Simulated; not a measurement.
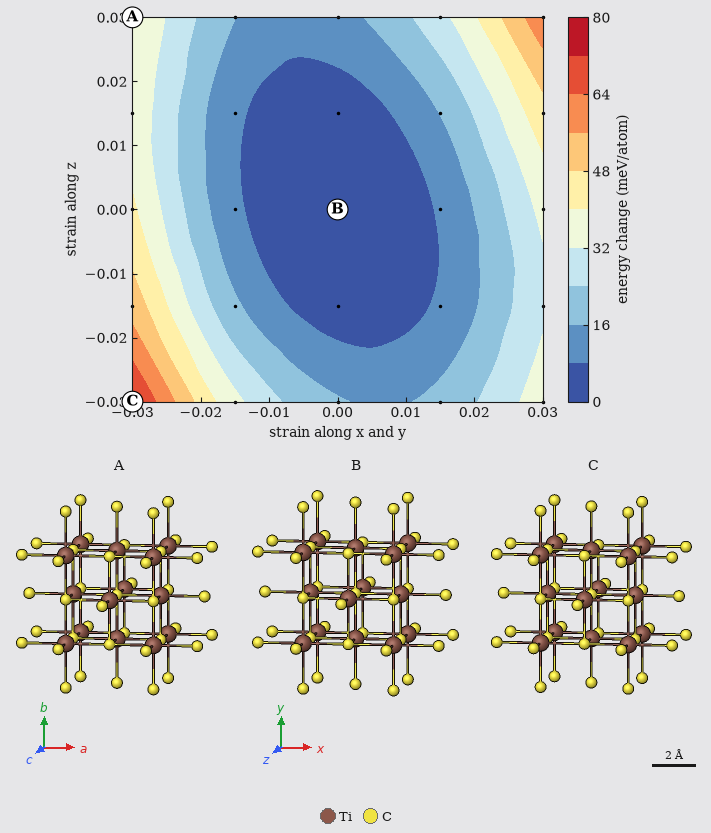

Crystalline TiC (Fm-3m): the cell is strained equally along x and y and separately along z, with the atoms kept at their fractional coordinates. x, y and z are the Cartesian axes of the input. The map is interpolated between the computed points (dots). The lettered frames are marked on it. Style: ball-and-stick. Shown: the conventional cell (4 times the calculation's cell), along the c axis, with a slight tilt. Lengths and directions refer to the drawn axes.

Computed with an electronic-structure code, DFT r2SCAN, scalar-relativistic, plane waves, PAW. Settings: plane-wave cutoff 500 eV; k-point mesh 18 × 18 × 18; occupations gaussian; smearing width 0.15 eV; no spin polarisation. Energies (free energies at the smearing named) are counted from the cell as listed in its source, which wasn't relaxed.

### What does the map show?

In pairs of (strain along x and y; strain along z): the lowest computed point lies at (0.000, 0.000) (0.0 meV/atom), the highest at (−0.030, −0.030) (73.4 meV/atom). The valley is tilted: raising the in-plane strain is made harder by raising the strain along z. Over the ranges scanned the energy rises more along the first axis, the in-plane strain. The pressure runs from −19.5 GPa at (0.030, 0.030) to 28.7 GPa at (−0.030, −0.030). The frames lie at A (−0.030, 0.030): 40.3 meV/atom, B (0.000, 0.000): 0.0 meV/atom, C (−0.030, −0.030): 73.4 meV/atom.

Cost: 24 of the runs behind this (r2SCAN single point; inputs of 2 atoms) needed 5.6 to 16 s of wall time each (median 11 s), on one thread of Intel Xeon at 2.5 GHz (Skylake/Cascade Lake) or Intel Xeon at 2.7 GHz. Launch command: `dft run input.yaml --threads 1 --pin off --max-ram 2560MiB --backend cpu --events-out ev --progress --plain --runs-dir out`. The hosts were shared with other jobs. The program was a development build.
